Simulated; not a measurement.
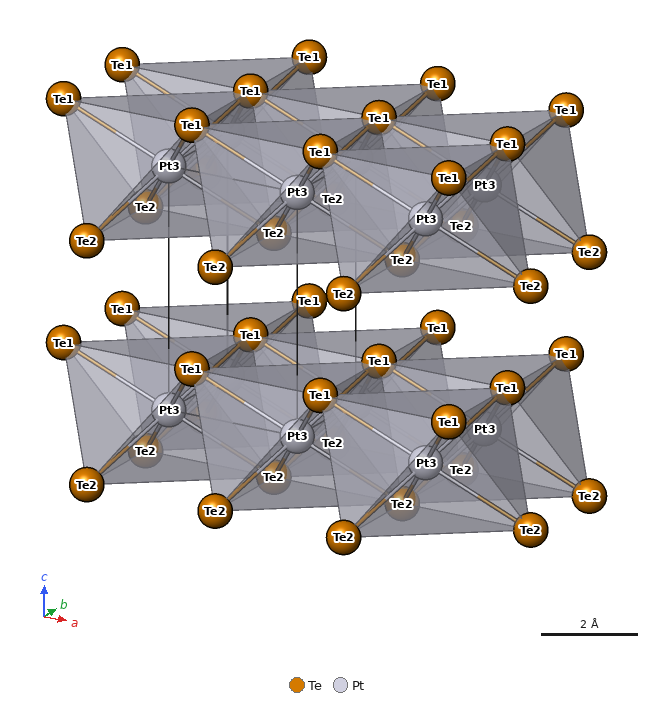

Figure 1. The input geometry of run A (polyhedral view of the cell of the calculation, repeated 2 × 1 × 1, seen slightly off an axis; polyhedra are completed across the faces of the cell; atoms are numbered from 1 in the order of the input).

# Two runs on PtTe₂

System: PtTe₂ (P-3m1, 3 atoms in the cell).
Method of run A: DFT PBE+D3(BJ), scalar-relativistic, plane waves, PAW, no spin polarisation.

The structure derives from an entry of the Crystallography Open Database. Text and figures count atoms from 1; the logs count them from 0 in places.

**Input, run A**
```yaml
crystal:
  lattice:
    - [4.01, 0.0, 0.0]
    - [-2.005, 3.4727618692, 0.0]
    - [0.0, 0.0, 5.201]
  atoms:
    - { symbol: Te, position: [0.3333333333, 0.6666666667, 0.25] }
    - { symbol: Te, position: [0.6666666667, 0.3333333333, 0.75] }
    - { symbol: Pt, position: [0.0, 0.0, 0.0] }
basis:
  ecutwfc: 420
kpoints:
  mp_grid: { grid: [12, 12, 8] }
hamiltonian:
  xc: pbe
  dispersion: d3bj
scf:
  occupations: { method: gaussian, width: 0.1 }
output:
  forces: true
  stress: true
  eigenvalues: true
relax:
  adjacent_minimum: "off"
  f_tol: 0.01
  max_steps: 40
```

Command:
```bash
dft run input.yaml --threads 1 --pin off --max-ram 2560MiB --backend cpu --events-out ev --progress --plain --runs-dir out
```

Hardware: 1 thread of Arm Neoverse V2, 24 GiB of memory available, shared host.

**Output, shortened to warnings, some set-up lines, iterations and results (run A)**
```
Warning: output.stress: scf.convergence.dr2_threshold = 1e-7 eV (the SCF's general default) is looser than the 3e-10 eV advised for a printed stress (1e-10 eV for each atom of the cell: 3). What an SCF threshold leaves in a stress goes as its square root, and in the free energy as the threshold itself, and one threshold admits the most on a small cell: of the crystals measured, under no hybrid …
Basis set: ecut = 420 eV, 1409 PW (Γ), exchange–correlation on 54×54×72 points (8 copies of the dense FFT grid, shifted against one another)
Symmetry: 12 space group operations
k-points: 131 of 1152
Initial density: superposition of atomic densities (neutral atoms: chi_scale 0, normalization atom), corrected by the library's trained network
[...]
SCF iter   1: F=—  HF=-26485.645142 eV  |F-HF|=—  |Δ(HF+E_count)|=         —  Δρ=2.53e-3  dr2=5.17e-3  ethr=1.77e-3  ⟨swp⟩=6.3  Hψ=16921  notcnv=0
SCF iter   2: F=—  HF=-26485.646395 eV  |F-HF|=—  |Δ(HF+E_count)|=   1.25e-3  Δρ=2.00e-3  dr2=4.72e-3  ethr=1.03e-5  ⟨swp⟩=2.0  Hψ=8394  notcnv=0  defer=13
SCF iter   3: F=—  HF=-26485.644854 eV  |F-HF|=—  |Δ(HF+E_count)|=   1.54e-3  Δρ=2.93e-4  dr2=6.26e-5  ethr=9.44e-6  ⟨swp⟩=2.0  Hψ=6587  notcnv=0  defer=13
SCF iter   4: F=—  HF=-26485.644853 eV  |F-HF|=—  |Δ(HF+E_count)|=   1.56e-6  Δρ=6.23e-5  dr2=1.69e-6  ethr=1.25e-7  ⟨swp⟩=2.0  Hψ=6597  notcnv=0  defer=13
SCF iter   5: F=-26485.644857 eV  HF=-26485.644857 eV  |F-HF|=7.62e-8  |Δ(HF+E_count)|=   3.69e-6  Δρ=1.15e-5  dr2=6.90e-8  ethr=3.38e-9  ⟨swp⟩=2.0  Hψ=5297  notcnv=0  …
[... 27 lines ...]
SCF iter   1: F=—  HF=-26485.732068 eV  |F-HF|=—  |Δ(HF+E_count)|=         —  Δρ=2.02e-5  dr2=3.82e-7  ethr=7.63e-10  ⟨swp⟩=1.0  Hψ=11004  notcnv=0
SCF iter   2: F=—  HF=-26485.732086 eV  |F-HF|=—  |Δ(HF+E_count)|=   1.84e-5  Δρ=1.36e-5  dr2=2.11e-7  ethr=7.63e-10  ⟨swp⟩=1.0  Hψ=3845  notcnv=0
SCF iter   3: F=-26485.732086 eV  HF=-26485.732086 eV  |F-HF|=1.56e-10  |Δ(HF+E_count)|=   4.85e-8  Δρ=4.73e-6  dr2=3.05e-8  ethr=2.00e-10  ⟨swp⟩=3.0  Hψ=13638  notcnv=0
SCF 5 converged in 3 iterations: F = -26485.732086 eV  dr2 = 3.05e-8
relax step   5: F+E_penalty+E_count = -26485.73208633 eV  Δ(F+E_penalty+E_count) = -4.118e-8 eV  max|allowed force component| = 7.946e-3 eV/Å  Δτ_max = 0.0000 Å  (3 SCF …
SCF converged after 3 iterations
Free energy (F): -26485.732086 eV
Harris-Foulkes:  -26485.732086 eV  (|F-HF|=1.56e-10)
Internal energy: -26485.725013 eV  (E = F + TS)
E sigma→0 (E₀):  -26485.728550 eV
Entropy (-TS):   -0.007074 eV (-2.358 meV/atom)
Fermi energy:    14.028553 eV
--- Per-component energies (eV) ---
  E_band       = -685.802739
  E_kinetic    = 1001.962447
  E_local      = -4369.385199  (includes V_loc(G=0)·N_el)
  E_nonlocal   = -421.330295
  E_hartree    = 2333.032175
  E_xc         = -512.113603
  E_vxc        = -513.543435  (∫ρ·V_xc dr)
  E_paw        = -18779.340562  (= ΣΔE_a)
  E_vpaw       = -1049.571854  (= ΣTr[D̂ρ^β])
  E_aug_tail   = -0.000146  (compensation charges beyond the density's cutoff)
  E_ewald      = -5736.851479
  E_disp       = -1.698351  (pairwise vdW)
  E_smearing   = -0.007074  (= −TS)
  E_closure    = -0.000000  (closes the sum)
  Σ components = -26485.732086   (vs F -26485.732086, Δ=0.00e0)
--- Forces (eV/Å), atoms counted from 1 ---
  atom   1  Te     0.00000000     0.00000000    -0.00794558
  atom   2  Te    -0.00000000    -0.00000000     0.00794558
  atom   3  Pt     0.00000000     0.00000000     0.00000000
  max |Σ_I F_I| component: 1.73e-18 eV/Å
--- Stress (GPa, compression-positive) ---
        1.334167      -0.000000      -0.000000
       -0.000000       1.334167       0.000000
       -0.000000       0.000000      -0.697022
  P = ⅓ Tr σ = 0.6571 GPa (6.571 kbar)
--- Relaxed structure (5 steps of the walk, 4 accepted, 0 SCFs on fresh bases) ---
  F+E_penalty+E_count = -26485.73208633 eV   max|allowed force component| = 7.946e-3 eV/Å
  atoms:
    - { symbol: Te, position: [0.33333333333333326, 0.6666666666666665, 0.26701603307488464] }
    - { symbol: Te, position: [0.6666666666666666, 0.33333333333333326, 0.7329839669251154] }
    - { symbol: Pt, position: [1.7076685569458305e-34, 0.0, -1.1117884227243525e-19] }
```

The input of run B differs as follows (lines with − go, lines with + come):
```diff
-  xc: pbe
+  xc: revpbe
+accuracy: high
```

How does run B compare with run A?

The total energies belong to different methods, so their difference says nothing on which is more stable or more accurate. The pressure goes from 0.66 to −1.50 GPa. The functional changes from PBE to revPBE. The SCF takes 20 iterations over all geometry steps against 27.

**Output, shortened to warnings, some set-up lines, iterations and results (run B)**
```
Warning: output.stress: scf.convergence.dr2_threshold = 1e-7 eV (the SCF's general default) is looser than the 3e-10 eV advised for a printed stress (1e-10 eV for each atom of the cell: 3). What an SCF threshold leaves in a stress goes as its square root, and in the free energy as the threshold itself, and one threshold admits the most on a small cell: of the crystals measured, under no hybrid …
Basis set: ecut = 420 eV, 1409 PW (Γ), exchange–correlation on 64×64×90 points (8 copies of the dense FFT grid, shifted against one another)
Symmetry: 12 space group operations
k-points: 131 of 1152
Initial density: superposition of atomic densities (neutral atoms: chi_scale 0, normalization atom), corrected by the library's trained network
[...]
SCF iter   1: F=—  HF=-26509.487872 eV  |F-HF|=—  |Δ(HF+E_count)|=         —  Δρ=2.12e-3  dr2=3.85e-3  ethr=1.77e-3  ⟨swp⟩=6.3  Hψ=16901  notcnv=0
SCF iter   2: F=—  HF=-26509.489512 eV  |F-HF|=—  |Δ(HF+E_count)|=   1.64e-3  Δρ=1.69e-3  dr2=3.87e-3  ethr=7.71e-6  ⟨swp⟩=2.0  Hψ=8259  notcnv=0  defer=22
SCF iter   3: F=—  HF=-26509.488252 eV  |F-HF|=—  |Δ(HF+E_count)|=   1.26e-3  Δρ=3.30e-4  dr2=9.06e-5  ethr=7.71e-6  ⟨swp⟩=2.0  Hψ=6588  notcnv=0  defer=22
SCF iter   4: F=—  HF=-26509.488282 eV  |F-HF|=—  |Δ(HF+E_count)|=   3.01e-5  Δρ=6.92e-5  dr2=2.66e-6  ethr=1.81e-7  ⟨swp⟩=2.0  Hψ=6591  notcnv=0  defer=22
SCF iter   5: F=-26509.488286 eV  HF=-26509.488286 eV  |F-HF|=1.61e-7  |Δ(HF+E_count)|=   3.48e-6  Δρ=1.48e-5  dr2=1.24e-7  ethr=5.32e-9  ⟨swp⟩=2.0  Hψ=6611  notcnv=0  …
[... 16 lines ...]
SCF iter   6: F=—  HF=-26509.590170 eV  |F-HF|=—  |Δ(HF+E_count)|=   2.23e-6  Δρ=2.75e-5  dr2=7.76e-7  ethr=1.02e-8  ⟨swp⟩=2.4  Hψ=5903  notcnv=0  defer=64
SCF iter   7: F=—  HF=-26509.590170 eV  |F-HF|=—  |Δ(HF+E_count)|=   7.33e-7  Δρ=9.50e-6  dr2=1.29e-7  ethr=1.55e-9  ⟨swp⟩=3.0  Hψ=6744  notcnv=0  defer=64
SCF iter   8: F=-26509.590171 eV  HF=-26509.590171 eV  |F-HF|=7.49e-10  |Δ(HF+E_count)|=   5.49e-8  Δρ=3.21e-6  dr2=1.47e-8  ethr=2.00e-10  ⟨swp⟩=8.6  Hψ=15017  notcnv=0
SCF 3 converged in 8 iterations: F = -26509.590171 eV  dr2 = 1.47e-8
relax step   3: F+E_penalty+E_count = -26509.59017054 eV  Δ(F+E_penalty+E_count) = -1.019e-1 eV  max|allowed force component| = 3.614e-3 eV/Å  Δτ_max = 0.0951 Å  (8 SCF …
SCF converged after 8 iterations
Free energy (F): -26509.590171 eV
Harris-Foulkes:  -26509.590171 eV  (|F-HF|=7.49e-10)
Internal energy: -26509.583221 eV  (E = F + TS)
E sigma→0 (E₀):  -26509.586696 eV
Entropy (-TS):   -0.006949 eV (-2.316 meV/atom)
Fermi energy:    14.097243 eV
--- Per-component energies (eV) ---
  E_band       = -682.700375
  E_kinetic    = 1001.382504
  E_local      = -4356.302683  (includes V_loc(G=0)·N_el)
  E_nonlocal   = -423.263213
  E_hartree    = 2328.215080
  E_xc         = -512.298915
  E_vxc        = -513.074006  (∫ρ·V_xc dr)
  E_paw        = -18801.499692  (= ΣΔE_a)
  E_vpaw       = -1047.874517  (= ΣTr[D̂ρ^β])
  E_aug_tail   = -0.000138  (compensation charges beyond the density's cutoff)
  E_ewald      = -5742.516709
  E_disp       = -3.216799  (pairwise vdW)
  E_core_change = -0.082655  (= ΣΔE_core)
  E_smearing   = -0.006949  (= −TS)
  E_closure    = -0.000000  (closes the sum)
  Σ components = -26509.590171   (vs F -26509.590171, Δ=0.00e0)
--- Forces (eV/Å), atoms counted from 1 ---
  atom   1  Te     0.00000000     0.00000000    -0.00361355
  atom   2  Te     0.00000000    -0.00000000     0.00361355
  atom   3  Pt    -0.00000000     0.00000000     0.00000000
  max |Σ_I F_I| component: 2.60e-18 eV/Å
--- Stress (GPa, compression-positive) ---
       -0.758369      -0.000000      -0.000000
       -0.000000      -0.758369       0.000000
       -0.000000       0.000000      -2.971263
  P = ⅓ Tr σ = -1.4960 GPa (-14.960 kbar)
--- Relaxed structure (3 steps of the walk, 2 accepted, 0 SCFs on fresh bases) ---
  F+E_penalty+E_count = -26509.59017054 eV   max|allowed force component| = 3.614e-3 eV/Å
  atoms:
    - { symbol: Te, position: [0.33333333333333326, 0.6666666666666665, 0.26827773505095187] }
    - { symbol: Te, position: [0.6666666666666666, 0.33333333333333326, 0.7317222649490481] }
    - { symbol: Pt, position: [-7.238414572253619e-36, -1.4788843515590025e-34, 0.0] }
```

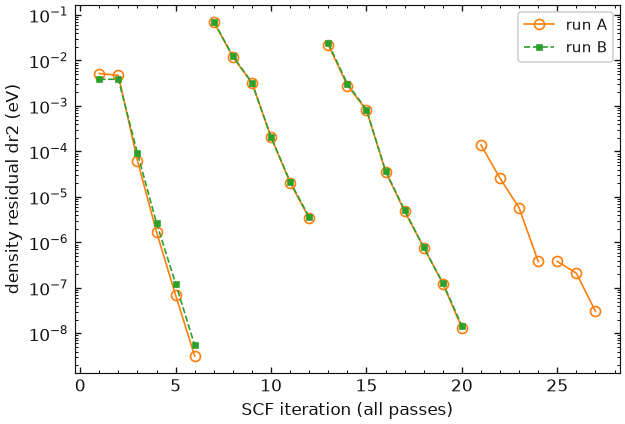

Figure 2. Convergence of the two runs: density residual dr2 against the SCF iteration. A break in a curve parts two SCF passes. Run A takes 27 iterations in all, and run B takes 20.

**The two runs side by side**

| quantity | run A | run B |
| --- | --- | --- |
| outcome | converged | converged |
| free energy per atom (eV) | −8828.5774 | −8836.5301 |
| energy per atom, smearing taken to zero (eV) | −8828.5762 | −8836.5289 |
| gap on the mesh (eV) | 0.00 | 0.00 |
| pressure (GPa) | 0.66 | −1.50 |
| largest force (eV/Å) | 0.008 | 0.004 |
| SCF iterations | 27 | 20 |
| irreducible k-points | 131 | 131 |
| wall time (shared host) | 55 s | 39 s |

For both runs: Warnings: the SCF threshold is looser than advised for the printed stress. Spin–orbit coupling is left out, which matters for Pt.
